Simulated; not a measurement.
## Geometry relaxation of Ir (charge +4) (part 2 of 2)

Ir (Fm-3m, 1 atom in the cell, total charge +4); DFT, r2SCAN, plane waves, PAW, no spin polarisation; cutoff 500 eV, 8×8×8 k-mesh, Fermi–Dirac smearing. The structure derives from an entry of the Crystallography Open Database. Some settings of this run were made unusual or wrong on purpose.

Geometry of the input (Å; fractional positions):
```
0.0000  1.8955  1.8955
1.8955  0.0000  1.8955
1.8955  1.8955  0.0000
Ir 0.0000  0.0000  0.0000
```

### Output, continued
```
relax step   5: F+E_penalty+E_count = -12009.60368179 eV  Δ(F+E_penalty+E_count) = +2.959e0 eV  max|allowed force component| = 0.000e0 eV/Å  Δτ_max = 0.0000 Å  P = +0.065 GPa  Ω = 18.950 Å³  energy of the carried Pulay correction = -3.238e-3 eV  (5 SCF iters, dr2 threshold 1.00e-7 eV, accepted)
Crystal: 1 atoms, lattice volume = 18.958 Å³
iter 1 solved again at ethr=5.43e-9 eV; its pass at ethr=3.10e-3 eV (dr2=7.06e-7 eV) is discarded
SCF iter   1: F=—  HF=-12009.566151 eV  |F-HF|=—  |Δ(HF+E_count)|=         —  Δρ=6.27e-5  dr2=6.85e-7  dr2_τ=3.31e-6  ethr=5.43e-9  ⟨swp⟩=2.9  Hψ=2195  notcnv=0
preconditioner: auto → LDOS  [metal: Δε(μ)=0.061 eV  Ē_g=5.890 eV  σ=0.100 eV  W_gap=0.15  n_scr=0 (ndim 8)  ℏωp=19.1 eV  f_vac=0.028  D(μ)=2.81/eV (n_scr^D=58)  β→1.0]
SCF iter   2: F=—  HF=-12009.566154 eV  |F-HF|=—  |Δ(HF+E_count)|=   2.90e-6  Δρ=1.71e-5  dr2=2.85e-8  dr2_τ=2.16e-8  ethr=5.27e-9  ⟨swp⟩=3.0  Hψ=519  notcnv=0
SCF iter   3: F=-12009.566154 eV  HF=-12009.566154 eV  |F-HF|=1.21e-9  |Δ(HF+E_count)|=   2.83e-8  Δρ=4.43e-6  dr2=3.13e-9  dr2_τ=4.77e-10  ethr=8.23e-11  ⟨swp⟩=4.5  Hψ=1084  notcnv=0
SCF 6 converged in 3 iterations: F = -12009.566154 eV  dr2 = 3.13e-9
relax step   6: F+E_penalty+E_count = -12009.56615424 eV  Δ(F+E_penalty+E_count) = +3.753e-2 eV  max|allowed force component| = 0.000e0 eV/Å  Δτ_max = 0.0000 Å  P = +0.001 GPa  Ω = 18.958 Å³  energy of the carried Pulay correction = -3.242e-3 eV  (3 SCF iters, dr2 threshold 1.07e-8 eV, accepted)
Basis set: ecut = 500 eV, 531 PW (Γ), exchange–correlation on 96×96×96 points (64 copies of the dense FFT grid, shifted against one another)
Initial wavefunctions: pseudopotential atomic-orbital guess (no wavefunctions were taken with the density)
iter 1 solved again at ethr=3.17e-7 eV; its pass at ethr=3.10e-3 eV (dr2=4.12e-5 eV) is discarded
SCF iter   1: F=—  HF=-12009.569809 eV  |F-HF|=—  |Δ(HF+E_count)|=         —  Δρ=1.33e-3  dr2=3.77e-5  dr2_τ=3.32e-4  ethr=3.17e-7  ⟨swp⟩=2.8  Hψ=2697  notcnv=0
preconditioner: auto → LDOS  [metal: Δε(μ)=0.061 eV  Ē_g=5.890 eV  σ=0.100 eV  W_gap=0.15  n_scr=0 (ndim 8)  ℏωp=19.1 eV  f_vac=0.033  D(μ)=2.81/eV (n_scr^D=58)  β→1.0]
SCF iter   2: F=—  HF=-12009.569976 eV  |F-HF|=—  |Δ(HF+E_count)|=   1.67e-4  Δρ=1.64e-4  dr2=3.76e-6  dr2_τ=2.07e-6  ethr=2.90e-7  ⟨swp⟩=2.0  Hψ=515  notcnv=0
SCF iter   3: F=—  HF=-12009.569973 eV  |F-HF|=—  |Δ(HF+E_count)|=   2.92e-6  Δρ=3.63e-5  dr2=1.13e-7  dr2_τ=1.53e-7  ethr=2.89e-8  ⟨swp⟩=2.1  Hψ=471  notcnv=0
SCF iter   4: F=—  HF=-12009.569970 eV  |F-HF|=—  |Δ(HF+E_count)|=   3.00e-6  Δρ=6.21e-6  dr2=5.12e-9  dr2_τ=4.99e-10  ethr=8.72e-10  ⟨swp⟩=2.2  Hψ=505  notcnv=0
SCF iter   5: F=—  HF=-12009.569970 eV  |F-HF|=—  |Δ(HF+E_count)|=   5.68e-9  Δρ=1.11e-6  dr2=1.22e-10  dr2_τ=3.33e-11  ethr=3.94e-11  ⟨swp⟩=2.1  Hψ=405  notcnv=0
SCF iter   6: F=-12009.569970 eV  HF=-12009.569970 eV  |F-HF|=1.82e-11  |Δ(HF+E_count)|=  2.46e-10  Δρ=9.84e-8  dr2=1.40e-12  dr2_τ=1.78e-13  ethr=1.00e-12  ⟨swp⟩=5.7  Hψ=1259  notcnv=0
SCF 7 converged in 6 iterations: F = -12009.569970 eV  dr2 = 1.40e-12
relax step   7: F+E_penalty+E_count = -12009.56996988 eV  Δ(F+E_penalty+E_count) = -3.816e-3 eV  max|allowed force component| = 0.000e0 eV/Å  Δτ_max = 0.0000 Å  P = +0.033 GPa  Ω = 18.958 Å³  stress off target by 3.28e-2 GPa  SCF on the basis re-selected at this cell (its energy is not comparable with the rows above)  (6 SCF iters)
```

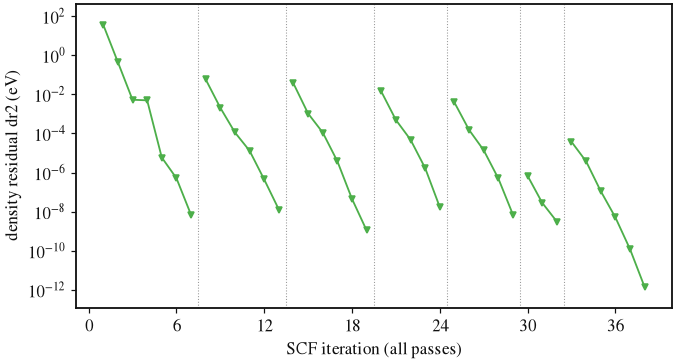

Convergence of the self-consistent field: density residual dr2 against the SCF iteration. The dotted lines part the SCF passes of the relaxation: geometry steps, rejected trials and re-solves on a re-selected basis. The 7 passes take 3 to 7 iterations each, 38 in all.

```
basis re-selected at this cell: Δ(F+E_penalty+E_count) = -3.816e-3 eV, ΔP = +0.032 GPa vs the last step (what re-selecting the basis moved, of the pressure what is left beyond the Pulay correction that the steps carried, after the strain that the cell walked since its last selection, with what the two solves' SCF thresholds leave and, on support functions, any second-order correction that the steps lacked; it is no measure of the basis error at this ecutwfc). The dense FFT grid was sized anew with the basis: this SCF ran on 24×24×24 points, the steps before it on 20×20×20, so part of this shift can come from that change (see relax.cell in the input reference). This SCF's stress stands 3.28e-2 GPa from its target on what of the cell is left free (relax.cell.stress_tol is 5.00e-2 GPa) and its largest allowed force component is 0.00e0 eV/Å (relax.f_tol is 1.00e-2 eV/Å): within both
SCF converged after 6 iterations
Free energy (F): -12009.569970 eV
Harris-Foulkes:  -12009.569970 eV  (|F-HF|=1.82e-11)
Internal energy: -12009.477401 eV  (E = F + TS)
E sigma→0 (E₀):  -12009.523685 eV
Entropy (-TS):   -0.092569 eV (-92.569 meV/atom)
Fermi energy:    13.897597 eV
--- Per-component energies (eV) ---
  E_band       = -321.535553
  E_kinetic    = 514.137165
  E_local      = -1340.698905  (includes V_loc(G=0)·N_el)
  E_nonlocal   = 48.985094
  E_hartree    = 456.532282
  E_xc         = -203.688226
  E_vxc        = -256.838554  (∫ρ·V_xc dr)
  E_paw        = -9230.547162  (= ΣΔE_a)
  E_vpaw       = -215.215985  (= ΣTr[D̂ρ^β])
  E_aug_tail   = -0.000014  (compensation charges beyond the density's cutoff)
  E_vtau       = 15.031107  (kinetic-family band-sum trace: ∫τ·v_τ [+ j·A + Jᵃ·Aᵃ] dr)
  E_ewald      = -2253.880741
  E_core_change = -0.316894  (= ΣΔE_core)
  E_smearing   = -0.092569  (= −TS)
  E_closure    = 0.000000  (closes the sum)
  E_deformation_potential = 97.879342  (in the stress; not in F)
  Σ components = -12009.569970   (vs F -12009.569970, Δ=0.00e0)
--- Forces (eV/Å), atoms counted from 1 ---
  atom   1  Ir    -0.00000000     0.00000000    -0.00000000
  max |Σ_I F_I| component: 5.34e-32 eV/Å
--- Stress (GPa, compression-positive) ---
        0.032810      -0.000000      -0.000000
       -0.000000       0.032810      -0.000000
       -0.000000      -0.000000       0.032810
  P = ⅓ Tr σ = 0.0328 GPa (0.328 kbar)
--- Band table (eV; the first three rows and the last of 29) ---
  k-point 0: bands = ["-81.6669", "-37.2182", "-37.2182", "-37.2182", "12.3623", "13.3409", "13.3409", "13.3409", "14.6349", "14.6349", "35.5147"]
  k-point 1: bands = ["-81.6652", "-37.2441", "-37.2222", "-37.2222", "12.7442", "13.4048", "13.4760", "13.4760", "14.6087", "14.6087", "35.7485"]
  k-point 2: bands = ["-81.6613", "-37.3065", "-37.2322", "-37.2322", "12.5918", "13.6279", "13.6279", "14.7636", "14.7636", "14.9896", "31.8961"]
  k-point 28: bands = ["-81.6520", "-37.3375", "-37.3375", "-37.2883", "13.1122", "13.3415", "13.3415", "14.7507", "15.6290", "25.0395", "27.0160"]
--- Relaxed structure (6 steps of the walk, 6 accepted, 1 SCFs on fresh bases) ---
  F+E_penalty+E_count = -12009.56996988 eV   max|allowed force component| = 0.000e0 eV/Å   (the final SCF, on the basis selected at the relaxed cell)
  cell:  # Å, volume = 18.9577 Å³
    - [2.8581856867292654e-34, 2.1163378250335407, 2.1163378250335407]
    - [2.1163378250335407, 6.273676378475798e-34, 2.1163378250335407]
    - [2.1163378250335407, 2.1163378250335407, -4.4902966039892385e-34]
  atoms:
    - { symbol: Ir, position: [0.0, 0.0, 0.0] }
```

### Trajectory as extended XYZ (Å, eV, eV/Å), 7 frames, from step=1 to step=7
```
1
Lattice="0.0000 1.8955 1.8955 1.8955 0.0000 1.8955 1.8955 1.8955 0.0000" Properties=species:S:1:pos:R:3:forces:R:3 step=1 energy=-12046.20335 pressure_GPa=147.03
Ir    0.0000    0.0000    0.0000    0.0000   0.0000   0.0000
1
Lattice="0.0000 1.9879 1.9879 1.9879 0.0000 1.9879 1.9879 1.9879 0.0000" Properties=species:S:1:pos:R:3:forces:R:3 step=2 energy=-12029.32613 pressure_GPa=56.10
Ir    0.0000    0.0000    0.0000    0.0000   0.0000   0.0000
1
Lattice="0.0000 2.0548 2.0548 2.0548 0.0000 2.0548 2.0548 2.0548 0.0000" Properties=species:S:1:pos:R:3:forces:R:3 step=3 energy=-12018.54451 pressure_GPa=19.77
Ir    0.0000    0.0000    0.0000    0.0000   0.0000   0.0000
1
Lattice="0.0000 2.0951 2.0951 2.0951 0.0000 2.0951 2.0951 2.0951 0.0000" Properties=species:S:1:pos:R:3:forces:R:3 step=4 energy=-12012.56261 pressure_GPa=5.63
Ir    0.0000    0.0000    0.0000    0.0000   0.0000   0.0000
1
Lattice="0.0000 2.1161 2.1161 2.1161 0.0000 2.1161 2.1161 2.1161 0.0000" Properties=species:S:1:pos:R:3:forces:R:3 step=5 energy=-12009.60368 pressure_GPa=0.07
Ir    0.0000    0.0000    0.0000    0.0000   0.0000   0.0000
1
Lattice="0.0000 2.1163 2.1163 2.1163 0.0000 2.1163 2.1163 2.1163 0.0000" Properties=species:S:1:pos:R:3:forces:R:3 step=6 energy=-12009.56615 pressure_GPa=0.00
Ir    0.0000    0.0000    0.0000    0.0000   0.0000   0.0000
1
Lattice="0.0000 2.1163 2.1163 2.1163 0.0000 2.1163 2.1163 2.1163 0.0000" Properties=species:S:1:pos:R:3:forces:R:3 step=7 energy=-12009.56997 pressure_GPa=0.03
Ir    0.0000    0.0000    0.0000    0.0000   0.0000   0.0000
```

### Outcome

| quantity | value |
| --- | --- |
| outcome | converged |
| space group (tolerance 0.01 Å) | Fm-3m (225) |
| electrons treated | 13 |
| free energy | −12009.5700 eV |
| Fermi energy | 13.898 eV |
| pressure | 0.03 GPa |
| final volume | 18.96 Å³ |
| largest force (length of the vector) at the end | under 0.001 eV/Å |
| final cell | a = 2.993 Å, b = 2.993 Å, c = 2.993 Å, α = 60.00°, β = 60.00°, γ = 60.00° |
| wall time | 6.5 s |
| peak memory | 0.39 GiB |

### What went wrong

A setting was made wrong on purpose: a charge that the system can't hold (`total_charge`). So large a charge makes the cell unphysical, and its energy depends on the uniform background. The run converged all the same; its numbers are those of the faulty input and shouldn't be used.
